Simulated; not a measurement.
# Run report: Cu, elastic-constant calculation (part 1 of 2)

The run: elastic-constant calculation of Cu (I4/mmm, 1 atom in the cell). Method and program: DFT LDA, scalar-relativistic, plane waves, PAW, no spin polarisation.

The structure derives from a Materials Project entry. Some settings of this run were made unusual or wrong on purpose.

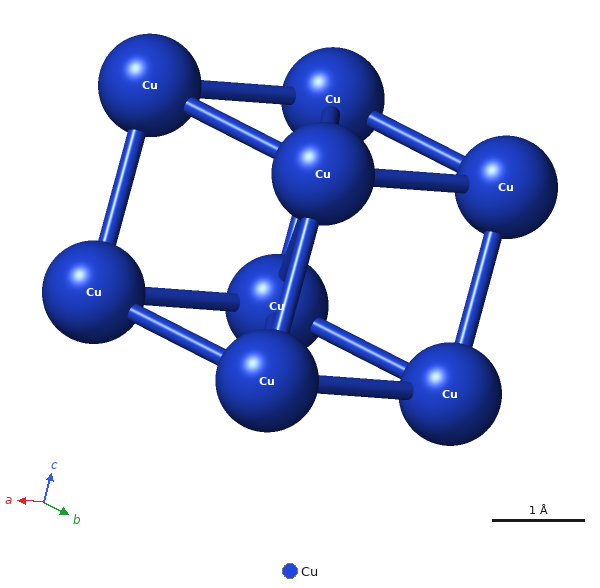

**Figure 1.** The structure as given in the input (ball-and-stick view of the cell of the calculation, seen at an oblique angle).

### Input file
```yaml
crystal:
  lattice:
    - [-1.427834344, 1.427834344, 1.3413077449]
    - [1.427834344, -1.427834344, 1.3413077449]
    - [1.427834344, 1.427834344, -1.3413077449]
  atoms:
    - { symbol: Cu, position: [0.0, 0.0, 0.0] }
basis:
  ecutwfc: 420
kpoints:
  mp_grid: { grid: [24, 24, 24] }
hamiltonian:
  xc: lda
scf:
  occupations: { method: gaussian, width: 1.5 }
  max_iter: 90
output:
  forces: true
  stress: true
  eigenvalues: true
elastic:
  mode: relaxed_ion
  stencil: two_point
```

Machine: 1 thread of Intel Xeon @ 2.70GHz, 189 GiB of memory available, shared host.

Launched with:
```bash
dft run input.yaml --threads 1 --pin off --max-ram 3072MiB --backend cpu --events-out ev --progress --plain --runs-dir out
```

### Log
```
band count auto-derived: 15 (N_el = 19.0; filled up to band 10; 14 by the electrons, moments and atoms)
Engine: dft, x86_64-unknown-linux-gnu
Pseudopotentials: kind: paw
Pseudopotential: Cu, paw, valence charge 19, recommended cutoff 420 eV (normal), Cu.paw
Functional definition: SPW92
  exchange = slater_x
  correlation = pw_c
Crystal: 1 atoms, lattice volume = 10.938 Å³
Basis set: ecut = 420 eV, 209 PW (Γ)
Bands: 15, of which v1, the nominal top of the filled ones, is band 10 counted from 1 (9 counted from 0)
Symmetry: 16 space group operations
Space group: I4/mmm (ITA 139), of the structure as read, at distance tolerance 2.2e-5 Å
k-points: 1063 of 13824
Non-local potential: Cu, projectors of the file, l = 0: 3, l = 1: 2, l = 2: 3, l = 3: 1
PAW form: soft (Blöchl's): semilocal exchange-correlation on the pseudo side does not see the compensation charge
PAW frozen core: Cu, regenerated for the run's functional, and the local potential with it (the file was generated under x = pbe(κ = 0.804, μ = 0.2195149727645171), c = pbe(β = 0.06672455060314922))
PAW one-centre angular grid: Cu, 590 points (default); XC on 64 Gauss nodes
Initial density: superposition of atomic densities (neutral atoms: chi_scale 0, normalization atom), corrected by the library's trained network
Initial wavefunctions: pseudopotential atomic-orbital guess
Functional: x = slater, c = lda
SCF iter   1: F=—  HF=-6555.891872 eV  |F-HF|=—  |Δ(HF+E_count)|=         —  Δρ=3.86e-2  dr2=8.12e-2  ethr=1.77e-3  ⟨swp⟩=4.6  Hψ=71009  notcnv=0
preconditioner: auto → none  [metal: Δε(μ)=0.011 eV  Ē_g=20.599 eV  σ=1.500 eV  W_gap=0.00  n_scr=0 (ndim 8)  ℏωp=37.2 eV  f_vac=0.000  D(μ)=0.44/eV (n_scr^D=0)]
SCF iter   2: F=—  HF=-6555.873878 eV  |F-HF|=—  |Δ(HF+E_count)|=   1.80e-2  Δρ=2.48e-3  dr2=1.79e-4  ethr=4.27e-4  ⟨swp⟩=1.0  Hψ=24488  notcnv=0
SCF iter   3: F=—  HF=-6555.874140 eV  |F-HF|=—  |Δ(HF+E_count)|=   2.62e-4  Δρ=2.05e-3  dr2=1.67e-4  ethr=9.41e-7  ⟨swp⟩=2.0  Hψ=24793  notcnv=0
SCF iter   4: F=—  HF=-6555.874233 eV  |F-HF|=—  |Δ(HF+E_count)|=   9.28e-5  Δρ=3.30e-5  dr2=3.68e-8  ethr=8.80e-7  ⟨swp⟩=1.0  Hψ=15349  notcnv=0
SCF iter   5: F=—  HF=-6555.874234 eV  |F-HF|=—  |Δ(HF+E_count)|=   1.32e-6  Δρ=4.15e-6  dr2=7.43e-10  ethr=1.94e-10  ⟨swp⟩=2.2  Hψ=26242  notcnv=0
SCF iter   6: F=—  HF=-6555.874234 eV  |F-HF|=—  |Δ(HF+E_count)|=  6.55e-10  Δρ=6.08e-7  dr2=2.66e-11  ethr=3.91e-12  ⟨swp⟩=2.0  Hψ=25173  notcnv=0
SCF iter   7: F=—  HF=-6555.874234 eV  |F-HF|=—  |Δ(HF+E_count)|=  6.37e-12  Δρ=7.31e-8  dr2=4.87e-13  ethr=1.40e-13 (applied; sched 1.00e-12)  ⟨swp⟩=1.2  Hψ=16490  notcnv=0
SCF iter   8: F=-6555.874234 eV  HF=-6555.874234 eV  |F-HF|=9.09e-13  |Δ(HF+E_count)|=  2.73e-12  Δρ=6.60e-9  dr2=3.97e-15  ethr=1.00e-12  ⟨swp⟩=6.1  Hψ=58192  notcnv=0
SCF 1 converged in 8 iterations: F = -6555.874234 eV  dr2 = 3.97e-15
  greatest PAW one-centre occupation: 1.000 electrons in one spin orbital (limit 2), on the Cu atom at site 0 (counted from 0), in its partial waves of l = 0
Crystal: 1 atoms, lattice volume = 10.916 Å³
Symmetry: 8 space group operations
k-points: 1963 of 13824
Initial density: handed on by an earlier stage of this run
Initial wavefunctions: those handed on with the density
iter 1 solved again at ethr=2.45e-7 eV; its pass at ethr=3.10e-3 eV (dr2=4.65e-5 eV) is discarded
SCF iter   1: F=—  HF=-6555.873866 eV  |F-HF|=—  |Δ(HF+E_count)|=         —  Δρ=8.12e-4  dr2=4.53e-5  ethr=2.45e-7  ⟨swp⟩=2.1  Hψ=163085  notcnv=0
preconditioner: auto → none  [metal: Δε(μ)=0.007 eV  Ē_g=20.780 eV  σ=1.500 eV  W_gap=0.00  n_scr=0 (ndim 8)  ℏωp=37.3 eV  f_vac=0.000  D(μ)=0.41/eV (n_scr^D=0)]
SCF iter   2: F=—  HF=-6555.873860 eV  |F-HF|=—  |Δ(HF+E_count)|=   6.45e-6  Δρ=9.53e-5  dr2=5.67e-7  ethr=2.39e-7  ⟨swp⟩=1.7  Hψ=35160  notcnv=0
SCF iter   3: F=—  HF=-6555.873856 eV  |F-HF|=—  |Δ(HF+E_count)|=   4.08e-6  Δρ=4.62e-5  dr2=1.59e-7  ethr=2.99e-9  ⟨swp⟩=2.0  Hψ=41566  notcnv=0
SCF iter   4: F=—  HF=-6555.873856 eV  |F-HF|=—  |Δ(HF+E_count)|=   2.89e-8  Δρ=8.28e-6  dr2=1.75e-9  ethr=8.36e-10  ⟨swp⟩=2.5  Hψ=39078  notcnv=0
SCF iter   5: F=—  HF=-6555.873856 eV  |F-HF|=—  |Δ(HF+E_count)|=   4.21e-9  Δρ=1.22e-6  dr2=9.15e-11  ethr=9.23e-12  ⟨swp⟩=2.0  Hψ=47110  notcnv=0
SCF iter   6: F=—  HF=-6555.873856 eV  |F-HF|=—  |Δ(HF+E_count)|=  3.00e-11  Δρ=7.51e-8  dr2=3.18e-13  ethr=4.82e-13 (applied; sched 1.00e-12)  ⟨swp⟩=2.4  Hψ=42199  notcnv=0
SCF iter   7: F=-6555.873856 eV  HF=-6555.873856 eV  |F-HF|=0.00e0  |Δ(HF+E_count)|=  9.09e-13  Δρ=7.33e-9  dr2=2.41e-15  ethr=1.00e-12  ⟨swp⟩=4.3  Hψ=96168  notcnv=0
SCF 2 converged in 7 iterations: F = -6555.873856 eV  dr2 = 2.41e-15
Crystal: 1 atoms, lattice volume = 10.960 Å³
iter 1 solved again at ethr=4.96e-10 eV; its pass at ethr=3.10e-3 eV (dr2=9.43e-8 eV) is discarded
SCF iter   1: F=—  HF=-6555.874564 eV  |F-HF|=—  |Δ(HF+E_count)|=         —  Δρ=2.04e-4  dr2=9.44e-8  ethr=4.96e-10  ⟨swp⟩=1.6  Hψ=156314  notcnv=0
preconditioner: auto → none  [metal: Δε(μ)=0.004 eV  Ē_g=20.730 eV  σ=1.500 eV  W_gap=0.00  n_scr=0 (ndim 8)  ℏωp=37.2 eV  f_vac=0.000  D(μ)=0.41/eV (n_scr^D=0)]
SCF iter   2: F=—  HF=-6555.874565 eV  |F-HF|=—  |Δ(HF+E_count)|=   1.57e-6  Δρ=1.02e-4  dr2=2.35e-8  ethr=4.96e-10  ⟨swp⟩=1.0  Hψ=28304  notcnv=0
SCF iter   3: F=—  HF=-6555.874566 eV  |F-HF|=—  |Δ(HF+E_count)|=   5.24e-7  Δρ=6.68e-7  dr2=2.42e-11  ethr=1.24e-10  ⟨swp⟩=1.0  Hψ=28304  notcnv=0
SCF iter   4: F=—  HF=-6555.874566 eV  |F-HF|=—  |Δ(HF+E_count)|=  1.00e-11  Δρ=9.34e-8  dr2=5.15e-13  ethr=1.28e-13 (applied; sched 1.00e-12)  ⟨swp⟩=2.2  Hψ=42793  notcnv=0  defer=416
SCF iter   5: F=-6555.874566 eV  HF=-6555.874566 eV  |F-HF|=1.82e-12  |Δ(HF+E_count)|=  9.09e-13  Δρ=1.30e-8  dr2=8.79e-15  ethr=1.00e-12  ⟨swp⟩=4.0  Hψ=88173  notcnv=0
SCF 3 converged in 5 iterations: F = -6555.874566 eV  dr2 = 8.79e-15
iter 1 solved again at ethr=2.50e-7 eV; its pass at ethr=3.10e-3 eV (dr2=4.75e-5 eV) is discarded
SCF iter   1: F=—  HF=-6555.873840 eV  |F-HF|=—  |Δ(HF+E_count)|=         —  Δρ=8.25e-4  dr2=4.62e-5  ethr=2.50e-7  ⟨swp⟩=2.1  Hψ=88473  notcnv=0
preconditioner: auto → none  [metal: Δε(μ)=0.018 eV  Ē_g=20.781 eV  σ=1.500 eV  W_gap=0.01  n_scr=0 (ndim 8)  ℏωp=37.3 eV  f_vac=0.000  D(μ)=0.41/eV (n_scr^D=0)]
SCF iter   2: F=—  HF=-6555.873834 eV  |F-HF|=—  |Δ(HF+E_count)|=   6.11e-6  Δρ=9.64e-5  dr2=5.45e-7  ethr=2.43e-7  ⟨swp⟩=1.7  Hψ=19226  notcnv=0
SCF iter   3: F=—  HF=-6555.873830 eV  |F-HF|=—  |Δ(HF+E_count)|=   4.86e-6  Δρ=4.65e-5  dr2=1.53e-7  ethr=2.87e-9  ⟨swp⟩=2.0  Hψ=22459  notcnv=0
SCF iter   4: F=—  HF=-6555.873829 eV  |F-HF|=—  |Δ(HF+E_count)|=   3.04e-8  Δρ=8.07e-6  dr2=1.60e-9  ethr=8.06e-10  ⟨swp⟩=2.5  Hψ=20687  notcnv=0
SCF iter   5: F=—  HF=-6555.873830 eV  |F-HF|=—  |Δ(HF+E_count)|=   3.97e-9  Δρ=1.14e-6  dr2=8.06e-11  ethr=8.40e-12  ⟨swp⟩=2.0  Hψ=25554  notcnv=0
SCF iter   6: F=—  HF=-6555.873830 eV  |F-HF|=—  |Δ(HF+E_count)|=  2.82e-11  Δρ=6.18e-8  dr2=2.24e-13  ethr=4.24e-13 (applied; sched 1.00e-12)  ⟨swp⟩=2.4  Hψ=22923  notcnv=0
SCF iter   7: F=-6555.873830 eV  HF=-6555.873830 eV  |F-HF|=9.09e-13  |Δ(HF+E_count)|=  1.82e-12  Δρ=5.51e-9  dr2=1.14e-15  ethr=1.00e-12  ⟨swp⟩=4.2  Hψ=51587  notcnv=0
SCF 4 converged in 7 iterations: F = -6555.873830 eV  dr2 = 1.14e-15
iter 1 solved again at ethr=1.10e-12 eV; its pass at ethr=3.10e-3 eV (dr2=2.10e-10 eV) is discarded
SCF iter   1: F=—  HF=-6555.874583 eV  |F-HF|=—  |Δ(HF+E_count)|=         —  Δρ=2.30e-6  dr2=3.21e-10  ethr=1.10e-12  ⟨swp⟩=3.2  Hψ=99115  notcnv=0
preconditioner: auto → none  [metal: Δε(μ)=0.014 eV  Ē_g=20.733 eV  σ=1.500 eV  W_gap=0.01  n_scr=0 (ndim 8)  ℏωp=37.2 eV  f_vac=0.000  D(μ)=0.41/eV (n_scr^D=0)]
SCF iter   2: F=—  HF=-6555.874583 eV  |F-HF|=—  |Δ(HF+E_count)|=  8.73e-11  Δρ=6.78e-7  dr2=1.69e-11  ethr=1.10e-12  ⟨swp⟩=1.5  Hψ=18017  notcnv=0
SCF iter   3: F=—  HF=-6555.874583 eV  |F-HF|=—  |Δ(HF+E_count)|=  8.19e-12  Δρ=1.74e-7  dr2=1.34e-12  ethr=8.89e-14 (applied; sched 1.00e-12)  ⟨swp⟩=2.0  Hψ=20885  notcnv=0  defer=264
SCF iter   4: F=—  HF=-6555.874583 eV  |F-HF|=—  |Δ(HF+E_count)|=  9.09e-13  Δρ=6.10e-8  dr2=1.23e-13  ethr=7.08e-15 (applied; sched 1.00e-12)  ⟨swp⟩=2.5  Hψ=23223  notcnv=0  defer=396
SCF iter   5: F=-6555.874583 eV  HF=-6555.874583 eV  |F-HF|=0.00e0  |Δ(HF+E_count)|=  9.09e-13  Δρ=6.63e-9  dr2=1.42e-15  ethr=1.00e-12  ⟨swp⟩=3.9  Hψ=47301  notcnv=0
SCF 5 converged in 5 iterations: F = -6555.874583 eV  dr2 = 1.42e-15
Symmetry: 4 space group operations
k-points: 3614 of 13824
iter 1 solved again at ethr=4.10e-9 eV; its pass at ethr=3.10e-3 eV (dr2=7.79e-7 eV) is discarded
SCF iter   1: F=—  HF=-6555.874217 eV  |F-HF|=—  |Δ(HF+E_count)|=         —  Δρ=1.75e-4  dr2=3.02e-7  ethr=4.10e-9  ⟨swp⟩=3.5  Hψ=333985  notcnv=0
preconditioner: auto → none  [metal: Δε(μ)=0.010 eV  Ē_g=20.759 eV  σ=1.500 eV  W_gap=0.00  n_scr=0 (ndim 8)  ℏωp=37.2 eV  f_vac=0.000  D(μ)=0.41/eV (n_scr^D=0)]
SCF iter   2: F=—  HF=-6555.874218 eV  |F-HF|=—  |Δ(HF+E_count)|=   5.62e-7  Δρ=8.23e-5  dr2=5.82e-8  ethr=1.59e-9  ⟨swp⟩=1.0  Hψ=52141  notcnv=0
SCF iter   3: F=—  HF=-6555.874218 eV  |F-HF|=—  |Δ(HF+E_count)|=   2.13e-7  Δρ=5.45e-6  dr2=1.70e-10  ethr=3.06e-10  ⟨swp⟩=2.1  Hψ=69123  notcnv=0
SCF iter   4: F=—  HF=-6555.874218 eV  |F-HF|=—  |Δ(HF+E_count)|=   1.60e-9  Δρ=2.61e-7  dr2=1.02e-12  ethr=8.93e-13 (applied; sched 1.00e-12)  ⟨swp⟩=2.0  Hψ=84635  notcnv=0
SCF iter   5: F=—  HF=-6555.874218 eV  |F-HF|=—  |Δ(HF+E_count)|=  5.46e-12  Δρ=6.60e-8  dr2=2.40e-13  ethr=1.00e-12  ⟨swp⟩=4.5  Hψ=183281  notcnv=0
SCF iter   6: F=-6555.874218 eV  HF=-6555.874218 eV  |F-HF|=9.09e-13  |Δ(HF+E_count)|=  2.73e-12  Δρ=1.71e-8  dr2=1.58e-14  ethr=1.00e-12  ⟨swp⟩=4.0  Hψ=167312  notcnv=0
SCF 6 converged in 6 iterations: F = -6555.874218 eV  dr2 = 1.58e-14
iter 1 solved again at ethr=2.30e-10 eV; its pass at ethr=3.10e-3 eV (dr2=4.36e-8 eV) is discarded
SCF iter   1: F=—  HF=-6555.874217 eV  |F-HF|=—  |Δ(HF+E_count)|=         —  Δρ=1.39e-4  dr2=4.36e-8  ethr=2.30e-10  ⟨swp⟩=1.6  Hψ=284604  notcnv=0
SCF iter   2: F=—  HF=-6555.874218 eV  |F-HF|=—  |Δ(HF+E_count)|=   7.28e-7  Δρ=6.97e-5  dr2=1.09e-8  ethr=2.30e-10  ⟨swp⟩=1.0  Hψ=52141  notcnv=0
SCF iter   3: F=—  HF=-6555.874218 eV  |F-HF|=—  |Δ(HF+E_count)|=   2.43e-7  Δρ=4.03e-7  dr2=9.25e-12  ethr=5.74e-11  ⟨swp⟩=1.0  Hψ=52141  notcnv=0
SCF iter   4: F=—  HF=-6555.874218 eV  |F-HF|=—  |Δ(HF+E_count)|=  9.09e-13  Δρ=2.85e-8  dr2=4.61e-14  ethr=1.00e-12  ⟨swp⟩=3.8  Hψ=223683  notcnv=0
SCF iter   5: F=-6555.874218 eV  HF=-6555.874218 eV  |F-HF|=0.00e0  |Δ(HF+E_count)|=  9.09e-13  Δρ=4.19e-9  dr2=1.03e-15  ethr=1.00e-12  ⟨swp⟩=3.9  Hψ=154290  notcnv=0
SCF 7 converged in 5 iterations: F = -6555.874218 eV  dr2 = 1.03e-15
iter 1 solved again at ethr=3.83e-9 eV; its pass at ethr=3.10e-3 eV (dr2=7.28e-7 eV) is discarded
```

The LDA elastic-constant run behind this took 2.7 min on one thread of Intel Xeon at 2.7 GHz. The machine was shared with other jobs. The program was a development build.
